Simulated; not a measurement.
GaSb and related structures: several calculations on one system

### Relaxation

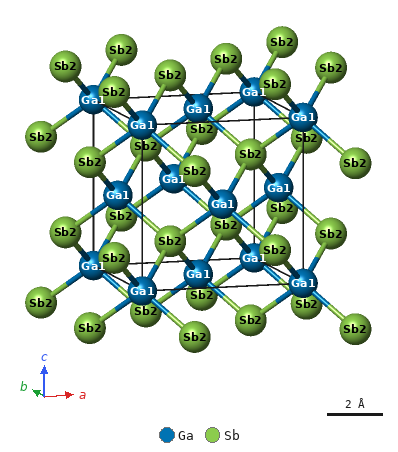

A crystal of GaSb (set up in F-43m), before the relaxation. A ball-and-stick model of the conventional cell (4 times the calculation's cell), seen slightly off an axis. Lengths and directions refer to the drawn axes.

Computed with an electronic-structure code, DFT PBE, scalar-relativistic, plane waves, PAW.

The input:
```yaml
crystal:
  lattice:
    - [0.0, 3.068604316, 3.068604316]
    - [3.068604316, 0.0, 3.068604316]
    - [3.068604316, 3.068604316, 0.0]
  atoms:
    - { symbol: Ga, position: [0.0, 0.0, 0.0] }
    - { symbol: Sb, position: [0.75, 0.75, 0.75] }
basis:
  ecutwfc: 420
kpoints:
  mp_grid: { grid: [12, 12, 12] }
hamiltonian:
  xc: pbe
scf:
  occupations: { method: gaussian, width: 0.1 }
output:
  forces: true
  stress: true
  eigenvalues: true
  write_density: true
  write_potential: true
  elf: true
  volumetric_format: npy
relax:
  adjacent_minimum: "off"
  f_tol: 0.005
  max_steps: 80
  cell: { stress_tol: 0.05 }
```

Run as
```bash
dft run input.yaml --threads 4 --pin off --max-ram 10240MiB --backend cpu --events-out ev --progress --plain --runs-dir out
```

**Where does the relaxation end?**

The energy falls by 6.0 meV per atom in 2 accepted moves (3 points after the start). All forces vanish by symmetry, so only the cell relaxes. Pressure: 1.82 GPa at the start and −0.04 GPa at the end. At 1 point the geometry stayed and the basis and grid were re-selected for the new cell (energy shift of 0.2 meV per atom at most each time). No atom moves by more than 0.005 Å relative to the cell. The volume changes by +3.9 %, with a = b = c 6.137 → 6.215 Å (+1.3 %). Among the contacts that change: Ga1–Sb2 2.657 → 2.691 Å. The space group stays F-43m (No. 216).

History of the run:

```tsv
step	E − E(0), meV/atom	pressure, GPa	volume, Å³/atom	note
0	0.00	1.82	28.895	
1	-5.24	-0.47	30.316	
2	-5.78	-0.03	30.015	
3	-6.00	-0.04	30.015	same geometry, new basis
```

The end point in the same view:

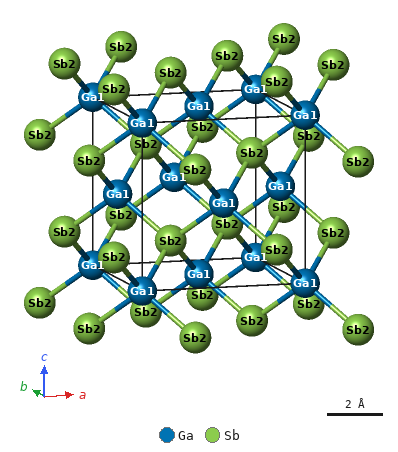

### Relaxation

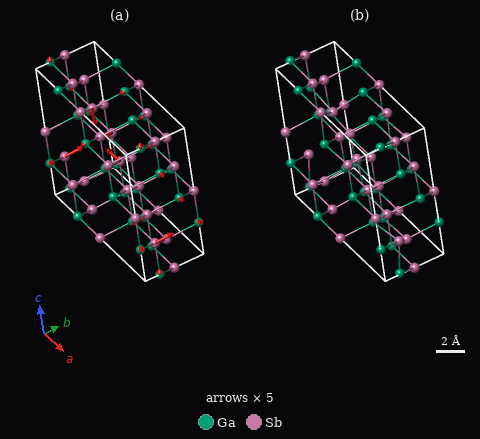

The structure of a defect cell of composition Ga15Sb16 before (left) and after (right) a relaxation, at one scale. The red arrows give the displacements, 5 times their true length.

The picture is a ball-and-stick view of the cell of the calculation (origin shifted), seen slightly off an axis.

Case: Ga vacancy (site a), charge +0, atoms relaxed at the host's cell.

Method: DFT PBE, scalar-relativistic, plane waves, PAW.

Input
```yaml
crystal:
  lattice:
    - [-6.2154872468, -6.2154872468, -6.2154872468]
    - [6.2154872468, 6.2154872468, -6.2154872468]
    - [6.2154872468, -6.2154872468, 6.2154872468]
  atoms:
    - { symbol: Ga, position: [0.25, 0.75, 0.0] }
    - { symbol: Ga, position: [0.0, 0.0, 0.0] }
    - { symbol: Ga, position: [0.25, 0.5, 0.25] }
    - { symbol: Ga, position: [0.0, 0.75, 0.25] }
    - { symbol: Ga, position: [0.75, 0.0, 0.25] }
    - { symbol: Ga, position: [0.25, 0.25, 0.5] }
    - { symbol: Ga, position: [0.0, 0.5, 0.5] }
    - { symbol: Ga, position: [0.75, 0.75, 0.5] }
    - { symbol: Ga, position: [0.5, 0.0, 0.5] }
    - { symbol: Ga, position: [0.0, 0.25, 0.75] }
    - { symbol: Ga, position: [0.75, 0.5, 0.75] }
    - { symbol: Ga, position: [0.5, 0.75, 0.75] }
    - { symbol: Ga, position: [0.75, 0.25, 0.0] }
    - { symbol: Ga, position: [0.5, 0.5, 0.0] }
    - { symbol: Ga, position: [0.5, 0.25, 0.25] }
    - { symbol: Sb, position: [0.0, 0.75, 0.5] }
    - { symbol: Sb, position: [1.0, 0.5, 0.75] }
    - { symbol: Sb, position: [0.75, 0.75, 0.75] }
    - { symbol: Sb, position: [1.0, 0.25, 0.0] }
    - { symbol: Sb, position: [0.75, 0.5, 0.0] }
    - { symbol: Sb, position: [0.5, 0.75, 0.0] }
    - { symbol: Sb, position: [1.0, 0.0, 0.25] }
    - { symbol: Sb, position: [0.75, 0.25, 0.25] }
    - { symbol: Sb, position: [0.5, 0.5, 0.25] }
    - { symbol: Sb, position: [0.25, 0.75, 0.25] }
    - { symbol: Sb, position: [0.75, 0.0, 0.5] }
    - { symbol: Sb, position: [0.5, 0.25, 0.5] }
    - { symbol: Sb, position: [0.25, 0.5, 0.5] }
    - { symbol: Sb, position: [0.5, 0.0, 0.75] }
    - { symbol: Sb, position: [0.25, 0.25, 0.75] }
    - { symbol: Sb, position: [0.25, 0.0, 0.0] }
basis:
  ecutwfc: 420
  xc_grid: 2
kpoints:
  mp_grid: { grid: [3, 3, 3], shift: [0.0, 0.0, 0.0] }
hamiltonian:
  xc: pbe
scf:
  occupations: { method: gaussian, width: 0.1 }
output:
  forces: true
  stress: false
  eigenvalues: true
  write_density: true
  write_potential: true
  elf: true
  volumetric_format: npy
relax:
  adjacent_minimum: "off"
  f_tol: 0.025
  max_steps: 45
```

Command:
```bash
dft run input.yaml --threads 4 --pin off --max-ram 10240MiB --backend cpu --events-out ev --progress --plain --runs-dir out
```

Q: What changed between the two?

A: The energy falls by 0.323 eV per cell of the calculation in 4 geometry steps. The largest force component goes from 0.18 to 0.0055 eV/Å. The largest moves, 0.32 Å, are those of Sb16, Sb29, Sb30 and Sb31. Sb29 goes along −a. Largest moves by element: Sb 0.32 Å, Ga 0.10 Å. The cell doesn't change. Among the contacts that change: Ga10–Sb17 2.691 → 2.725 Å, Ga10–Sb30 2.691 → 2.714 Å. Bond angles that change, for instance: Sb21–Ga14–Sb30 109.5° → 117.4°, Ga9–Sb29–Ga12 109.5° → 102.3°, Sb20–Ga14–Sb24 109.5° → 106.4°. Cost: 5.8 min on 4 threads of Arm Neoverse V1 (shared host), peak memory 4.1 GiB.

### Defect

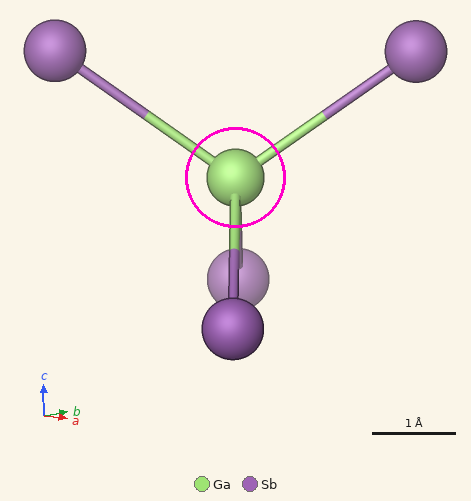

Perfect GaSb. The picture is a ball-and-stick view of the atoms within 3.8 Å of one point, seen from a free direction.

The calculation used DFT PBE, scalar-relativistic, plane waves, PAW. (plane-wave cutoff 420 eV; k-point mesh 3 × 3 × 3; occupations gaussian; smearing width 0.1 eV; no spin polarisation) The cell is small and the k-mesh coarse, so the numbers are rough. The axes drawn are those of the host's conventional cell.

A gallium atom is taken out (a vacancy) at the ringed place, in charge state 0. The supercell has 32 sites, and the atoms are relaxed at the host's cell.

**Predict the relaxed surroundings of the defect.**

Around the empty Ga site the host had 4 Sb at 2.69 Å; after relaxation the nearest atoms are 4 Sb at 2.37 Å. Of the host's atoms, an antimony atom moves furthest from its site, by 0.32 Å. Relaxing the atoms from the host's sites lowers the energy by 0.32 eV. At a tolerance of 0.02 Å the relaxed supercell has space group I-43m.

The relaxed defect, seen from the same direction:

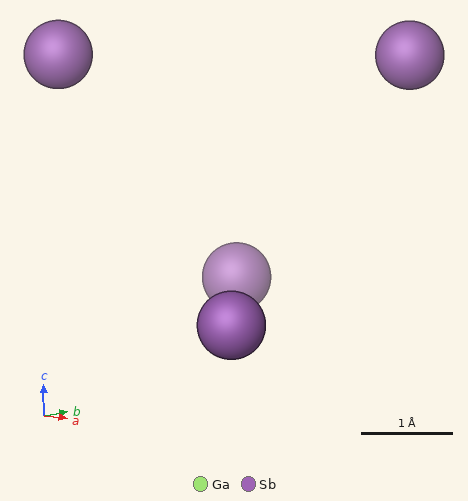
